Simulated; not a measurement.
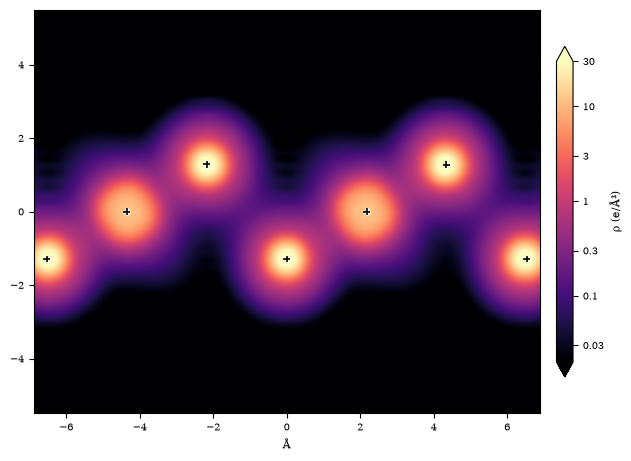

The valence electron density on a plane through atoms (crosses mark nuclei in the plane).

Method: DFT PBE+D3(BJ), scalar-relativistic, plane waves, PAW.

Candidates:
A. H$_{2}$Pt$_{4}$CSe$_{8}$O$_{2}$ (slab), a = 7.54 Å, b = 7.54 Å, c = 20.56 Å, α = 90.00°, β = 90.00°, γ = 120.00°. 
B. PtSe$_{2}$ (slab), a = 7.54 Å, b = 7.54 Å, c = 23.45 Å, α = 90.00°, β = 90.00°, γ = 120.00°. 

Question: Which candidate gave the map?

Answer: Candidate B: PtSe$_{2}$ on the (110) plane of the calculation cell, a cut from vacuum to vacuum, which holds Se and Pt. Pt–Se (2.52 Å): the density is about 0.57 e/Å³ at the midpoint.

Cost: of two timed runs behind this (PBE+D3(BJ) single point), the shorter needed 16 s of wall time and the longer 23 s, on 4 threads of Intel Xeon 6975P-C (Granite Rapids) or Intel Xeon Platinum 8259CL (Skylake/Cascade Lake). Shared hosts; development build.
